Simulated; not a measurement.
Band edges of Li3Bi in space group Fm-3m.

Input file:

```yaml
crystal:
  lattice:
    - [0.0, 3.3454962, 3.3454962]
    - [3.3454962, 0.0, 3.3454962]
    - [3.3454962, 3.3454962, 0.0]
  atoms:
    - { symbol: Li, position: [0.75, 0.75, 0.75] }
    - { symbol: Li, position: [0.5, 0.5, 0.5] }
    - { symbol: Li, position: [0.25, 0.25, 0.25] }
    - { symbol: Bi, position: [0.0, 0.0, 0.0] }
basis:
  ecutwfc: 420
kpoints:
  mp_grid: { grid: [10, 10, 10] }
hamiltonian:
  xc: lda
scf:
  occupations: { method: gaussian, width: 0.05 }
output:
  forces: true
  eigenvalues: true
  eigenstates:
    nscf_kmesh: { grid: [30, 30, 30] }
    top_band: c6
    de_dk: true
    localisation: true
  stress: true
checkpoint:
  write: ck
  compress: false
  write_wavefunctions: false
  write_every: 100000
```

Run with:

```sh
dft run input.yaml --threads 1 --pin off --max-ram 3072MiB --backend cpu --events-out ev --progress --plain --runs-dir out
```

The program printed:

```
Warning: RAYON_NUM_THREADS=1 ignored (pool sized by the plan → 1); use --threads N
Engine: dft, aarch64-unknown-linux-gnu
Pseudopotentials: kind: paw
Pseudopotential: Li, paw, valence charge 3, recommended cutoff 420 eV (normal), Li.paw
Pseudopotential: Bi, paw, valence charge 15, recommended cutoff 420 eV (normal), Bi.paw
Functional definition: SPW92
  exchange = slater_x
  correlation = pw_c
Crystal: 4 atoms, lattice volume = 74.888 Å³
Basis set: ecut = 420 eV, 1459 PW (Γ)
Bands: 16, of which v1, the nominal top of the filled ones, is band 12 counted from 1 (11 counted from 0)
Symmetry: 48 space group operations
Space group: Fm-3m (ITA 225), of the structure as read, at distance tolerance 4.2e-5 Å
k-points: 47 of 1000
Non-local potential: Li, projectors of the file, l = 0: 3, l = 1: 2, l = 2: 1
Non-local potential: Bi, projectors of the file, l = 0: 2, l = 1: 2, l = 2: 2, l = 3: 2
PAW form: soft (Blöchl's): semilocal exchange-correlation on the pseudo side does not see the compensation charge
PAW frozen core: Bi, regenerated for the run's functional, and the local potential with it (the file was generated under x = pbe(κ = 0.804, μ = 0.2195149727645171), c = pbe(β = 0.06672455060314922))
PAW one-centre angular grid: Li, 110 points (default); XC on 64 Gauss nodes
PAW one-centre angular grid: Bi, 590 points (default); XC on 64 Gauss nodes
Initial density: superposition of atomic densities (neutral atoms: chi_scale 0, normalization atom), corrected by the library's trained network
Initial wavefunctions: pseudopotential atomic-orbital guess
Functional: x = slater, c = lda
SCF iter   1: F=—  HF=-12693.223489 eV  |F-HF|=—  |Δ(HF+E_count)|=         —  Δρ=4.68e-3  dr2=5.67e-3  ethr=1.77e-3  ⟨swp⟩=4.6  Hψ=3429  notcnv=0
SCF iter   2: F=—  HF=-12693.213012 eV  |F-HF|=—  |Δ(HF+E_count)|=   1.05e-2  Δρ=1.83e-3  dr2=9.18e-4  ethr=2.36e-5  ⟨swp⟩=2.0  Hψ=1840  notcnv=0
SCF iter   3: F=—  HF=-12693.211210 eV  |F-HF|=—  |Δ(HF+E_count)|=   1.80e-3  Δρ=2.13e-4  dr2=1.71e-5  ethr=3.82e-6  ⟨swp⟩=2.0  Hψ=1317  notcnv=0
SCF iter   4: F=—  HF=-12693.211212 eV  |F-HF|=—  |Δ(HF+E_count)|=   2.01e-6  Δρ=5.43e-5  dr2=1.70e-6  ethr=7.13e-8  ⟨swp⟩=2.0  Hψ=1118  notcnv=0
SCF iter   5: F=—  HF=-12693.211219 eV  |F-HF|=—  |Δ(HF+E_count)|=   7.79e-6  Δρ=1.71e-5  dr2=6.31e-7  ethr=7.09e-9  ⟨swp⟩=2.0  Hψ=1175  notcnv=0
SCF iter   6: F=—  HF=-12693.211219 eV  |F-HF|=—  |Δ(HF+E_count)|=   2.47e-7  Δρ=2.33e-6  dr2=5.32e-9  ethr=2.63e-9  ⟨swp⟩=3.0  Hψ=1175  notcnv=0
SCF iter   7: F=—  HF=-12693.211219 eV  |F-HF|=—  |Δ(HF+E_count)|=   1.50e-9  Δρ=4.78e-7  dr2=1.39e-10  ethr=2.22e-11  ⟨swp⟩=2.5  Hψ=963  notcnv=0
SCF iter   8: F=-12693.211219 eV  HF=-12693.211219 eV  |F-HF|=1.82e-12  |Δ(HF+E_count)|=  7.46e-11  Δρ=3.99e-8  dr2=1.28e-12  ethr=1.00e-12  ⟨swp⟩=6.5  Hψ=3327  notcnv=0
SCF 1 converged in 8 iterations: F = -12693.211219 eV  dr2 = 1.28e-12
  greatest PAW one-centre occupation: 1.000 electrons in one spin orbital (limit 2), on the Li atom at site 2 (counted from 0), in its partial waves of l = 0
NSCF: frozen V_eff on 752 k-points
SCF converged after 8 iterations
Free energy (F): -12693.211219 eV
Harris-Foulkes:  -12693.211219 eV  (|F-HF|=1.82e-12)
Internal energy: -12693.211219 eV  (E = F + TS)
E sigma→0 (E₀):  -12693.211219 eV
Fermi energy:    6.073389 eV
--- Per-component energies (eV) ---
  E_band       = -384.167403
  E_kinetic    = 371.221937
  E_local      = -2050.455174  (includes V_loc(G=0)·N_el)
  E_nonlocal   = 461.986648
  E_hartree    = 671.744508
  E_xc         = -182.102061
  E_vxc        = -186.074601  (∫ρ·V_xc dr)
  E_paw        = -10409.320676  (= ΣΔE_a)
  E_vpaw       = -324.334702  (= ΣTr[D̂ρ^β])
  E_aug_tail   = -0.000496  (compensation charges beyond the density's cutoff)
  E_ewald      = -1556.281022
  E_core_change = -0.004885  (= ΣΔE_core)
  E_smearing   = -0.000000  (= −TS)
  E_closure    = 0.000000  (closes the sum)
  Σ components = -12693.211219   (vs F -12693.211219, Δ=0.00e0)
--- Forces (eV/Å), atoms counted from 1 ---
  atom   1  Li    -0.00000000     0.00000000     0.00000000
  atom   2  Li     0.00000000     0.00000000     0.00000000
  atom   3  Li    -0.00000000     0.00000000     0.00000000
  atom   4  Bi    -0.00000000    -0.00000000    -0.00000000
  max |Σ_I F_I| component: 1.50e-17 eV/Å
--- Stress (GPa, compression-positive) ---
       -1.992576      -0.000000      -0.000000
        0.000000      -1.992576       0.000000
       -0.000000       0.000000      -1.992576
  P = ⅓ Tr σ = -1.9926 GPa (-19.926 kbar)
--- Band table (eV; the first three rows and the last of 47) ---
  k-point 0: bands = ["-40.2953", "-39.5223", "-39.5147", "-15.9353", "-15.9353", "-15.9353", "-15.9132", "-15.9132", "-4.9195", "5.8485", "5.8485", "5.8485", "6.8760", "8.7890", "8.7890", "8.7890"]
  k-point 1: bands = ["-40.2953", "-39.5221", "-39.5149", "-15.9349", "-15.9348", "-15.9348", "-15.9132", "-15.9132", "-4.8818", "4.9790", "5.7523", "5.7523", "7.3448", "8.9592", "8.9592", "9.2618"]
  k-point 2: bands = ["-40.2952", "-39.5216", "-39.5155", "-15.9337", "-15.9337", "-15.9337", "-15.9131", "-15.9131", "-4.7784", "3.8210", "5.5477", "5.5477", "7.5270", "8.9294", "8.9294", "10.1650"]
  k-point 46: bands = ["-40.2949", "-39.5190", "-39.5182", "-15.9318", "-15.9290", "-15.9258", "-15.9150", "-15.9110", "-4.2959", "2.8219", "3.1732", "3.3760", "7.7932", "9.6455", "10.0988", "11.4195"]
--- Fermi surface from the table of eigenstates not read: on its mesh, or on one of the eight of every second point, the electrons fill whole bands (an insulator's do; a metal wants a denser output.eigenstates.nscf_kmesh) ---
```

The calculation used an electronic-structure code, DFT LDA, scalar-relativistic, plane waves, PAW; levels and slopes on a dense k mesh at the converged density. No spin polarisation. Mesh 30×30×30, interpolated with the band slopes. The geometry was not relaxed. The cell comes from a database of computed structures, not from a measurement.

Masses come from a second pass at points close to the extrema; at the energies drawn a band may no longer be parabolic.

The gap is indirect, 0.43 eV at this level of theory (semilocal functionals give gaps that are too small, and can reorder valleys that lie close).

Valence band: twelve equivalent maxima on the K–Γ line, principal masses 0.096, 0.33 and 3.07 mₑ. Band 12 forms the valence edge; band 11 begins 0.01 eV lower (at Γ) and band 10 begins 0.01 eV lower (at Γ). The surfaces also take in Γ, where this band lies 0.01 eV below its edge, so they needn't be separate pockets.
Conduction band: three equivalent minima at X, principal masses 0.28, 0.28 and 0.73 mₑ; one minimum at Γ, 0.59 eV above the edge, mass 0.088 mₑ in all directions. Band 13 forms the conduction edge. Another band lies within 0.06 eV there, so the masses may hold only close to the extrema.

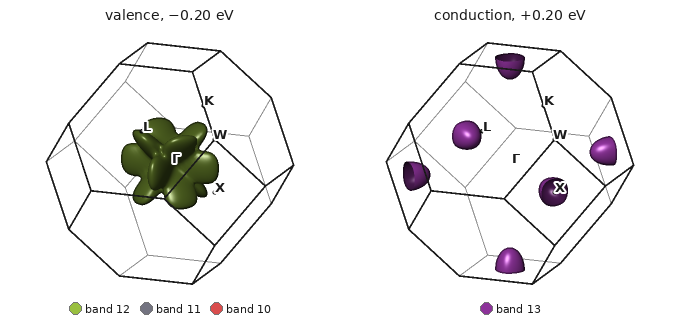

Constant-energy surfaces near the two band edges, measured from each edge.

Where one band's surface lies inside another's, the outer one hides all or part of it.

Spin-orbit coupling, left out here, can change the gap, its kind, the place of the band edges and the masses, since the compound holds Bi.

The run (self-consistency and the dense mesh) took 44 s on 1 thread of Arm Neoverse V1 (shared host), peak memory 0.69 GiB.
